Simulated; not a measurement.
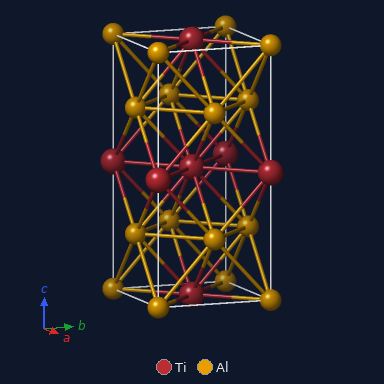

System: Ti₃Al₅, space group P4/mmm (No. 123). The picture shows the cell.

Structure:
```yaml
crystal:
  lattice:
    - [3.88330, 0.00000, 0.00000]
    - [0.00000, 3.88330, 0.00000]
    - [0.00000, 0.00000, 8.29688]
  atoms:
    - { symbol: Ti, position: [0.00000, 0.00000, 0.50000] }
    - { symbol: Ti, position: [0.50000, 0.50000, 0.00000] }
    - { symbol: Ti, position: [0.50000, 0.50000, 0.50000] }
    - { symbol: Al, position: [0.00000, 0.50000, 0.25235] }
    - { symbol: Al, position: [0.00000, 0.50000, 0.74765] }
    - { symbol: Al, position: [0.50000, 0.00000, 0.25235] }
    - { symbol: Al, position: [0.50000, 0.00000, 0.74765] }
    - { symbol: Al, position: [0.00000, 0.00000, 0.00000] }
```

Displacement pattern for amplitude 1 (x, y, z for each atom, in the order of the cell):
```tsv
atom	x	y	z
Ti1	0.00	0.00	-0.10
Ti2	0.00	0.00	-0.78
Ti3	0.00	0.00	1.00
Al4	0.00	0.00	-0.08
Al5	0.00	0.00	-0.08
Al6	0.00	0.00	-0.08
Al7	0.00	0.00	-0.08
Al8	0.00	0.00	0.13
```

Method: a normal mode of the cell frozen into a crystal at growing amplitude, by plane-wave density functional theory with PAW datasets, free energies less that of the undisturbed cell, pressure positive in compression; scalar-relativistic. Level: PBEsol, no spin polarisation.

```tsv
setting	value
wave cutoff	420 eV
k mesh	10×10×6
occupations	Gaussian
smearing width	0.15 eV
k shift	(0, 0, 0) (mesh steps)
start	relaxed
```

The points at mode amplitude −0.225, −0.075, 0.15 and 0.3 follow from computed ones by symmetry.

What does the calculation give for the energy change, force along the mode and pressure against mode amplitude? The mode amplitude takes the values −0.3000, −0.2250, −0.1500, −0.0750, 0.0000, 0.0375, 0.0750, 0.1125, 0.1500, 0.1875, 0.2250, 0.2625, 0.3000 Å.

The energy rises on both sides of the starting structure, which is therefore the lowest of these points. The energy change is 356.1 meV/cell at mode amplitude −0.3000 Å and 356.1 meV/cell at 0.3000 Å; the lowest computed point is at mode amplitude 0.0000 Å (0.0 meV/cell), and no other minimum shows. The force along the mode falls from 3.09 eV/Å at mode amplitude −0.3000 Å to −3.09 eV/Å at 0.3000 Å, and changes sign near 0.000 Å. The pressure goes from 1.399 GPa at mode amplitude −0.3000 Å to 1.399 GPa at 0.3000 Å, not monotonically, with a low of −0.010 GPa at 0.0000 Å. The harmonic force constant k (E = k x²/2 near the start) is 4.33 eV/Å².

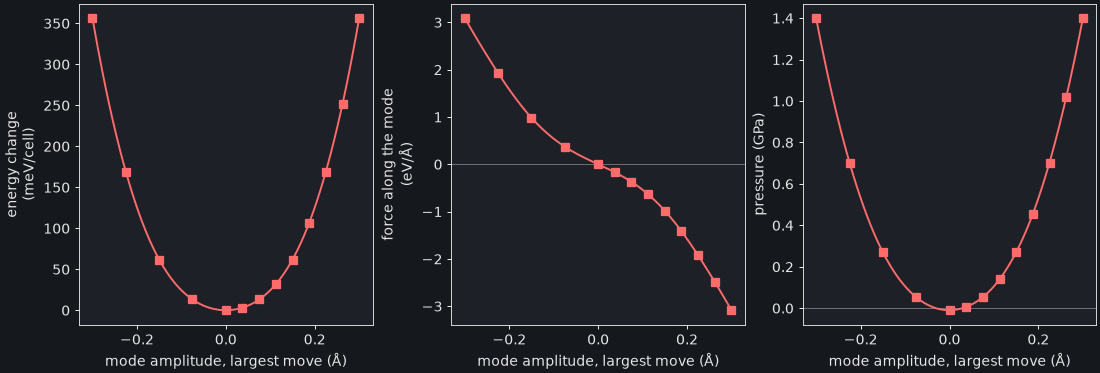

Timing: 9 of the runs behind this (PBEsol single point; inputs of 8 atoms) took 7.4 to 15 s of wall time each (median 13 s), on 2 threads of Intel Xeon 6975P-C (Granite Rapids) or Intel Xeon Platinum 8375C (Ice Lake). Launch command: `dft run input.yaml --threads 2 --pin off --max-ram 5120MiB --backend cpu --events-out ev --progress --plain --runs-dir out`. The hosts were shared, so the times are rough. The program was a development build.
